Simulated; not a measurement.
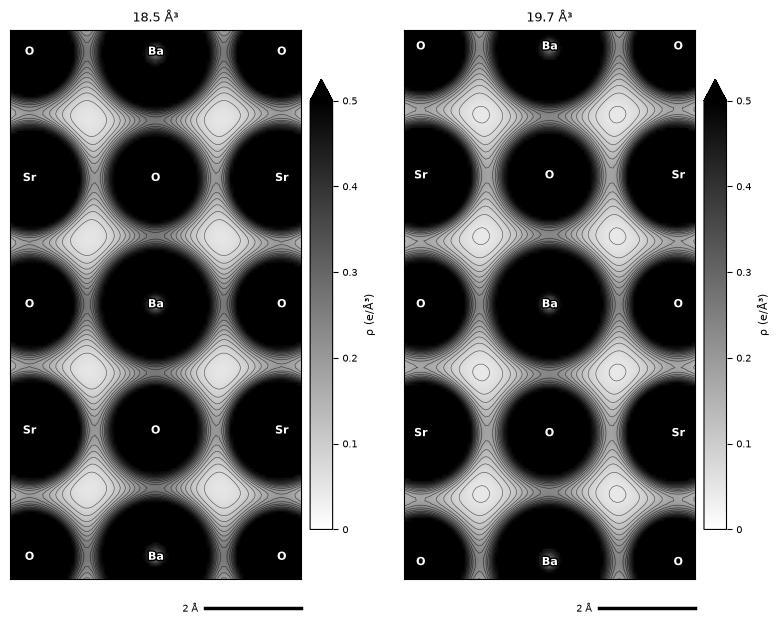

BaSrO2. The valence charge density (pseudo) of cells scaled evenly to different volumes (given per atom above each panel), on the (11̄0) plane of each (indices in the axes of the cell below), at one length scale and on one colour scale.

A structure from a database of computed crystals, not necessarily the ambient phase.

Theory: DFT PBE, scalar-relativistic, plane waves, PAW.

The largest cell:

```
Ba Sr O
1.0
     3.82248    0.00000    0.00000
     0.00000    3.82248    0.00000
     0.00000    0.00000    5.39868
Ba Sr O
1 1 2
Cartesian
  1.9112 1.9112 2.6993
  0.0000 0.0000 0.0000
  1.9112 1.9112 0.0000
  0.0000 0.0000 2.6993
```

| volume (Å³/atom) | Sr–O contact in the plane (Å) | ρ at its midpoint (e/Å³) | pressure (GPa) | gap on the mesh (eV) | 
| --- | --- | --- | --- | --- |
| 18.54 | 2.644 | 0.206 | 5.4 | 2.08 | 
| 19.13 | 2.672 | ? | ? | ? | 
| 19.72 | 2.699 | 0.184 | 0.0 | 2.29 | 

> Estimate the missing row, and compare with the calculation.

Over the known rows ln ρ falls by 2.05 per Å of Sr–O distance (the line through the two), which gives 0.194 e/Å³ at 2.672 Å; the calculation gives 0.194 e/Å³. For the pressure, a straight line in volume between the neighbouring rows gives 2.7 GPa; the calculation gives 2.5. For the gap on the mesh, a straight line in volume between the neighbouring rows gives 2.19 eV; the calculation gives 2.20.

Wall-clock times with 4 atoms in the input: PBE fixed-volume relaxation (2 runs), 13 to 15 s each; PBE single point, 37 s. They ran on one thread of Arm Neoverse V1. Launch command: `dft run input.yaml --threads 1 --pin off --max-ram 2560MiB --backend cpu --events-out ev --progress --plain --runs-dir out`. The times give a sense of scale, and aren't a controlled comparison. The hosts were shared, and the program was a development build.
